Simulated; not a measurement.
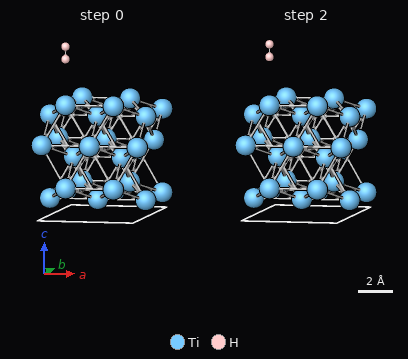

The structure of a slab of composition Ti12H (cut from the P6_3/mmc phase) before (left) and after (right) a constrained relaxation, at one scale.

Style: ball-and-stick. Shown: the cell of the calculation, outlined in the plane, without the vacuum, slightly off an axis.

Case: 1 H2 a cell, upright, over a top Ti site. The slab is the (1 0 0) face of Ti with H2 on it. 12 atoms are held fixed.

These are results of an electronic-structure code, DFT PBE+D3(BJ), scalar-relativistic, plane waves, PAW, not measurements.

Input file:
```yaml
crystal:
  lattice:
    - [5.772929951, 0.0, 0.0]
    - [0.0, 9.1481646307, 0.0]
    - [0.0, 0.0, 24.5827546571]
  atoms:
    - { symbol: Ti, position: [0.5, 0.375, 0.3254313893] }
    - { symbol: Ti, position: [0.5, 0.875, 0.3254313893] }
    - { symbol: Ti, position: [0.0, 0.375, 0.3254313893] }
    - { symbol: Ti, position: [0.0, 0.875, 0.3254313893] }
    - { symbol: Ti, position: [0.75, 0.125, 0.3593271294] }
    - { symbol: Ti, position: [0.75, 0.625, 0.3593271294] }
    - { symbol: Ti, position: [0.25, 0.125, 0.3593271294] }
    - { symbol: Ti, position: [0.25, 0.625, 0.3593271294] }
    - { symbol: Ti, position: [0.75, 0.375, 0.4271186098] }
    - { symbol: Ti, position: [0.75, 0.875, 0.4271186098] }
    - { symbol: Ti, position: [0.25, 0.375, 0.4271186098] }
    - { symbol: Ti, position: [0.25, 0.875, 0.4271186098] }
    - { symbol: Ti, position: [0.0, 0.125, 0.4618176838] }
    - { symbol: Ti, position: [0.0, 0.625, 0.4618176838] }
    - { symbol: Ti, position: [0.5, 0.125, 0.4618176838] }
    - { symbol: Ti, position: [0.5, 0.625, 0.4618176838] }
    - { symbol: Ti, position: [0.0, 0.375, 0.5268527161] }
    - { symbol: Ti, position: [0.0, 0.875, 0.5268527161] }
    - { symbol: Ti, position: [0.5, 0.375, 0.5268527161] }
    - { symbol: Ti, position: [0.5, 0.875, 0.5268527161] }
    - { symbol: Ti, position: [0.25, 0.125, 0.5599397395] }
    - { symbol: Ti, position: [0.25, 0.625, 0.5599397395] }
    - { symbol: Ti, position: [0.75, 0.125, 0.5599397395] }
    - { symbol: Ti, position: [0.75, 0.625, 0.5599397395] }
    - { symbol: H, position: [0.25, 0.125, 0.6705864119] }
    - { symbol: H, position: [0.25, 0.125, 0.7010956046] }
basis:
  ecutwfc: 420
kpoints:
  mp_grid: { grid: [3, 2, 1] }
hamiltonian:
  xc: pbe
  dispersion: d3bj
scf:
  occupations: { method: gaussian, width: 0.1 }
output:
  forces: true
  eigenvalues: true
relax:
  adjacent_minimum: "off"
  f_tol: 0.04
  max_steps: 100
  constraints: [{ sites: [0, 1, 2, 3, 4, 5, 6, 7, 8, 9, 10, 11] }]
efield:
  axis: 3
  dipole_correction: true
  ramp_width: 0.04
```

Launched with:
```bash
dft run input.yaml --threads 4 --pin off --max-ram 10240MiB --backend cpu --events-out ev --progress --plain --runs-dir out
```

### Describe what moved and what it gained.

The energy falls by 1.9 meV per cell of the calculation in 2 geometry steps. Largest force component left free by the constraints: 0.15 eV/Å at the start, 0.033 eV/Å at the end. The atom that moves furthest is H26 (0.14 Å along the normal (+c)). By element the largest moves are H 0.14 Å, Ti 0.01 Å. The cell doesn't change. Some distances before and after: Ti13–Ti23 2.811 → 2.823 Å, Ti14–Ti22 2.811 → 2.802 Å, Ti5–Ti13 2.904 → 2.898 Å, H25–H26 0.750 → 0.755 Å. The run took 67 s on 4 threads of Intel(R) Xeon(R) 6975P-C (Granite Rapids) (shared host), peak memory 3.3 GiB.

Limits of the set-up: the periodic images lie only 5.8 Å apart, so the values are limited by the cell's size.
